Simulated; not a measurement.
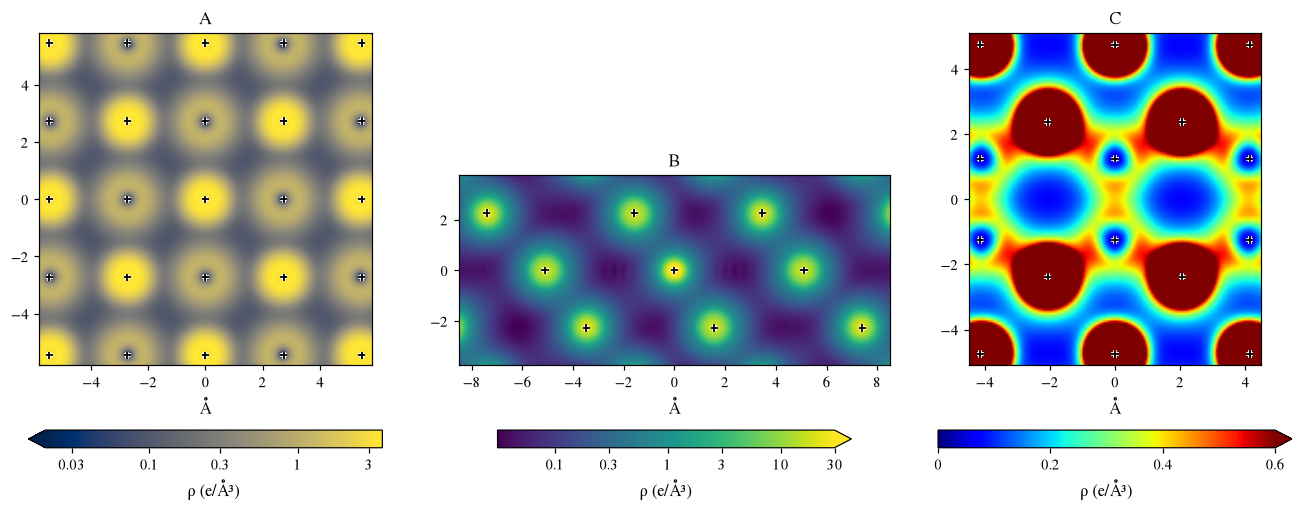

The valence charge density (pseudo) of 3 systems, each on a plane through atoms (crosses mark nuclei in the plane).

Theory: DFT PBEsol, scalar-relativistic, plane waves, PAW.

System 1: GeSb4Te4, the (110) plane of the conventional cell. Space group P-3m1; a structure from a database of computed crystals, not necessarily the ambient phase; changed on purpose from its base cell (strain -0.080 along x and y, -0.040 along z, atoms carried along); not relaxed (largest force 1.6 eV/Å); computed pressure about 18 GPa in this cell.

```
CELL_PARAMETERS angstrom
3.92528 0.00000 0.00000
-1.96264 3.39939 0.00000
0.00000 0.00000 16.32644
ATOMIC_POSITIONS crystal
Ge 0.00000 0.00000 0.00000
Sb 0.33333 0.66667 0.54586
Sb 0.66667 0.33333 0.45414
Sb 0.66667 0.33333 0.78736
Sb 0.33333 0.66667 0.21264
Te 0.33333 0.66667 0.90322
Te 0.66667 0.33333 0.09678
Te 0.00000 0.00000 0.68674
Te 0.00000 0.00000 0.31326
```

System 2: YSi2Ru2, the (010) plane of the conventional cell. Space group I4/mmm; computed without spin polarisation.

System 3: YS, the (010) plane of the conventional cell. Space group Fm-3m; computed without spin polarisation.

**Match each panel to its system.**

Panel A is system 3, YS: the plane holds Y and S. Y–S (2.73 Å): ρ at the midpoint is about 0.27 e/Å³. Panel B is system 1, GeSb4Te4: the plane holds Ge, Sb and Te. Ge–Te (2.76 Å): ρ is about 0.37 e/Å³ halfway. Panel C is system 2, YSi2Ru2: the plane holds Y, Si and Ru. Si–Ru (2.36 Å): ρ is about 0.6 e/Å³ halfway.

Wall-clock times: PBEsol single point (9 atoms), 55 s on 2 threads; PBEsol cell relaxation (2 runs, 2 to 5 atoms), 6.7 s to 2.3 min each on 1 to 2 threads. They ran on Arm Neoverse V1 or Arm Neoverse V2. Launch command of the longest: `dft run input.yaml --threads 1 --pin off --max-ram 2560MiB --backend cpu --events-out ev --progress --plain --runs-dir out`. This isn't a like-for-like benchmark. The hosts were shared, and the program was a development build.
